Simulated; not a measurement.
Hg$_{4}$Pt: several calculations on one system

Part 1: Relaxation

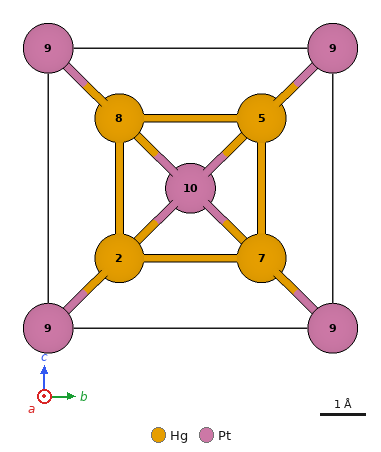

Starting structure of a crystal of Hg$_{4}$Pt (set up in I4/mmm). Style: ball-and-stick. Shown: the cell of the calculation, along the a axis.

Case: biaxial strain in the a-b plane of +1.0 %; c and atoms relaxed.

The calculation used DFT PBE, scalar-relativistic, plane waves, PAW.

Input file:
```yaml
crystal:
  lattice:
    - [6.431416899, 0.0, 0.0]
    - [0.0, 6.431416899, 0.0]
    - [0.0, 0.0, 6.329533067]
  atoms:
    - { symbol: Hg, position: [0.25, 0.25, 0.25] }
    - { symbol: Hg, position: [0.75, 0.25, 0.25] }
    - { symbol: Hg, position: [0.25, 0.25, 0.75] }
    - { symbol: Hg, position: [0.25, 0.75, 0.25] }
    - { symbol: Hg, position: [0.75, 0.75, 0.75] }
    - { symbol: Hg, position: [0.25, 0.75, 0.75] }
    - { symbol: Hg, position: [0.75, 0.75, 0.25] }
    - { symbol: Hg, position: [0.75, 0.25, 0.75] }
    - { symbol: Pt, position: [0.0, 0.0, 0.0] }
    - { symbol: Pt, position: [0.5, 0.5, 0.5] }
basis:
  ecutwfc: 420
kpoints:
  mp_grid: { grid: [6, 6, 6] }
hamiltonian:
  xc: pbe
scf:
  occupations: { method: gaussian, width: 0.1 }
output:
  forces: true
  stress: true
  eigenvalues: true
relax:
  adjacent_minimum: "off"
  f_tol: 0.008
  max_steps: 40
  cell: { stress_tol: 0.05, fix: [a, b, gamma] }
```

### Predict the outcome.

After 2 accepted moves (3 points after the start) the energy has fallen by 0.3 meV per atom. All forces vanish by symmetry, so only the cell relaxes. The pressure goes from −0.95 to −0.52 GPa. The SCF was repeated once at an unchanged geometry on a basis and grid sized afresh for the cell, which shifted the energy by 0.1 meV per atom at most. No atom moves by more than 0.005 Å relative to the cell. The drawn cell changes as follows: a = b unchanged at 6.431 Å, c 6.330 → 6.285 Å (−0.7 %); the volume changes by −0.7 %. Some distances before and after: Hg1–Hg3 3.165 → 3.142 Å, Hg1–Pt10 2.770 → 2.764 Å. The space group stays I4/mmm (No. 139). The run took about 2.4 core-minutes on a shared host.

History of the run:

| step | E − E(0), meV/atom | pressure, GPa | volume, Å³/atom | note |
| --- | --- | --- | --- | --- |
| 0 | 0.00 | -0.95 | 26.181 |  |
| 1 | -0.41 | -0.45 | 25.966 |  |
| 2 | -0.41 | -0.52 | 25.996 |  |
| 3 | -0.35 | -0.52 | 25.996 | same geometry, new basis |

Part 2: Relaxation

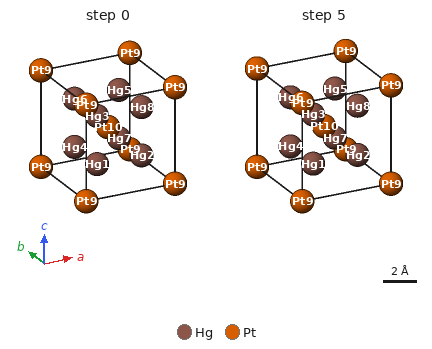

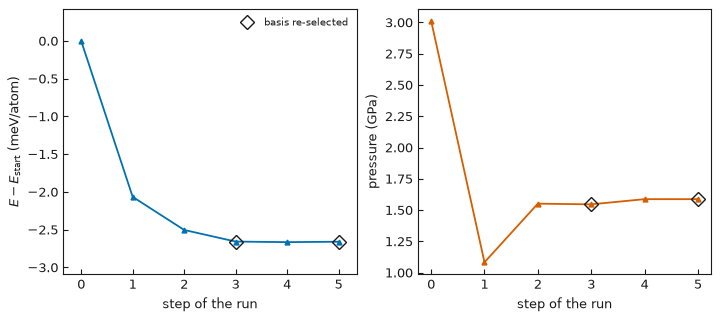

First and last geometry of a relaxation of crystalline Hg4Pt (set up in I4/mmm), with the history of the run. A spheres-only model of the cell of the calculation, seen from a free direction.

Case: biaxial strain in the a-b plane of -3.0 %; c and atoms relaxed.

Theory: DFT PBE, scalar-relativistic, plane waves, PAW. (plane-wave cutoff 420 eV; k-point mesh 6 × 6 × 6; occupations gaussian; smearing width 0.1 eV; no spin polarisation; cell relaxed at fixed a, b, gamma; force threshold 0.008 eV/Å; at most 40 steps)

Question: Read the history and describe the run.

Answer: It converged. The atoms keep their places relative to the cell (all moves are under 0.005 Å). The volume changes by +1.9 %, with a = b unchanged at 6.177 Å, c 6.482 → 6.608 Å (+1.9 %). Some distances before and after: Hg1–Pt10 2.719 → 2.738 Å. The space group stays I4/mmm (No. 139). Over 3 accepted moves (5 points after the start) the energy falls by 2.7 meV per atom. All forces vanish by symmetry, so only the cell relaxes. The pressure goes from 3.01 to 1.59 GPa. The SCF was repeated twice at an unchanged geometry on a basis and grid sized afresh for the cell, which shifted the energy by 0.2 meV per atom at most.

| step | E − E(0), meV/atom | pressure, GPa | volume, Å³/atom | note |
| --- | --- | --- | --- | --- |
| 0 | 0.00 | 3.01 | 24.731 |  |
| 1 | -2.06 | 1.08 | 25.403 |  |
| 2 | -2.50 | 1.55 | 25.227 |  |
| 3 | -2.66 | 1.55 | 25.227 | same geometry, new basis |
| 4 | -2.66 | 1.59 | 25.212 |  |
| 5 | -2.66 | 1.59 | 25.212 | same geometry, new basis |

Part 3: A change

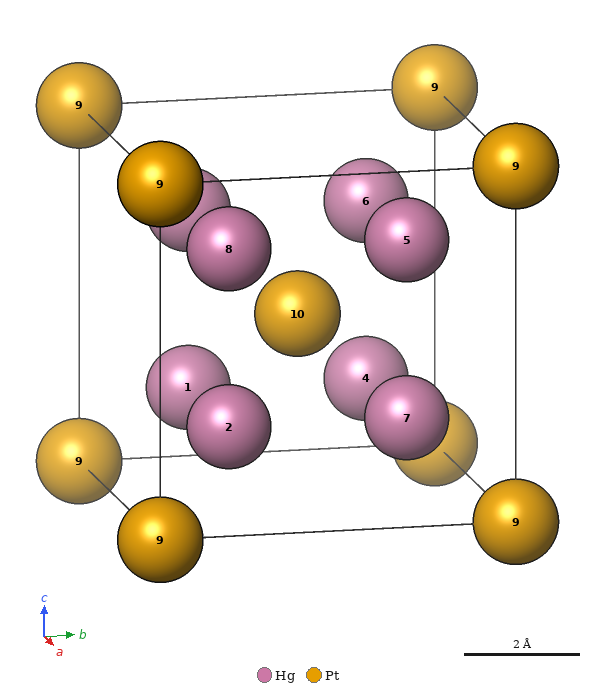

Reference structure: a crystal of Hg$_{4}$Pt (set up in Im-3m). The picture is a spheres-only view of the cell of the calculation, seen slightly off an axis.

All numbers below come from an electronic-structure code, DFT PBE, scalar-relativistic, plane waves, PAW. Set-up: plane-wave cutoff 420 eV; k-point mesh 6 × 6 × 6; occupations gaussian; smearing width 0.1 eV; no spin polarisation.

The variant: Biaxial strain in the a–b plane, −2.0 %, is applied. The c axis and the atoms are relaxed.

### What does the calculation give for the changed structure?

The volume changes by −1.6 %, with a = b 6.368 → 6.240 Å (−2.0 %), c 6.368 → 6.523 Å (+2.4 %). The atoms keep their places relative to the cell (all moves are under 0.005 Å). Some distances before and after: Hg–Hg 3.184 → 3.120 to 3.261 Å, Hg–Pt 2.757 → 2.744 Å. The space group (tolerance 0.01 Å) goes from Im-3m (No. 229) to I4/mmm (No. 139). The energy rises by 4.6 meV per atom. Pressure: −0.1 GPa before, 1.0 GPa after. The principal stresses (compression positive) are 0.0 GPa along c and 1.5 GPa across it.

The changed structure in the same view:

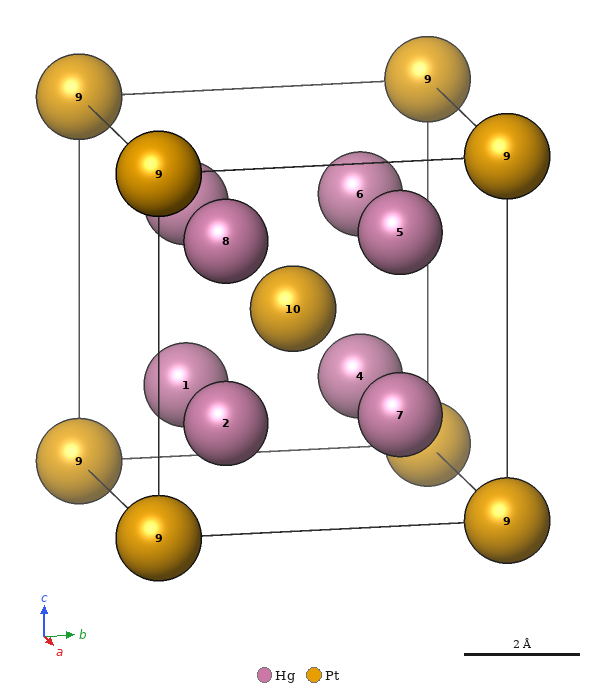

Part 4: Series

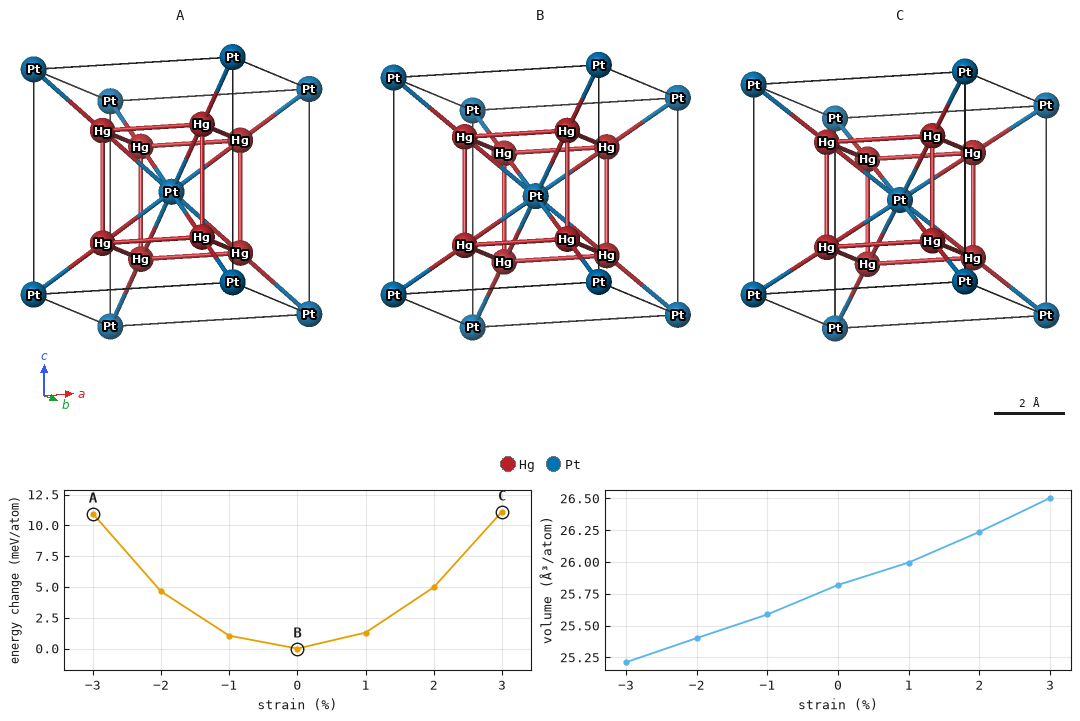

Members of a series of calculations on a crystal of Hg₄Pt (set up in Im-3m), marked on the first curve. A ball-and-stick model of the cell of the calculation, seen from a free direction.

The calculation used DFT PBE, scalar-relativistic, plane waves, PAW. Set-up: plane-wave cutoff 420 eV; k-point mesh 6 × 6 × 6; occupations gaussian; smearing width 0.1 eV; no spin polarisation.

Which kind of strain is it, and how does the structure respond?

Answer. Biaxial strain in the a–b plane, c and atoms relaxed. A (strain −3.0 %): energy change 11.0 meV/atom, volume 25.21 Å³ per atom. B (strain 0.0 %): energy change 0.0 meV/atom, volume 25.82 Å³ per atom. C (strain 3.0 %): energy change 11.1 meV/atom, volume 26.50 Å³ per atom. The rest compares A with C. The volume changes by +5.1 %, with a = b 6.177 → 6.559 Å (+6.2 %), c 6.608 → 6.161 Å (−6.8 %). Some distances before and after: Hg–Hg 3.304 → 3.081 Å, Hg–Hg 3.088 → 3.279 Å, Hg–Pt 2.738 → 2.784 Å.
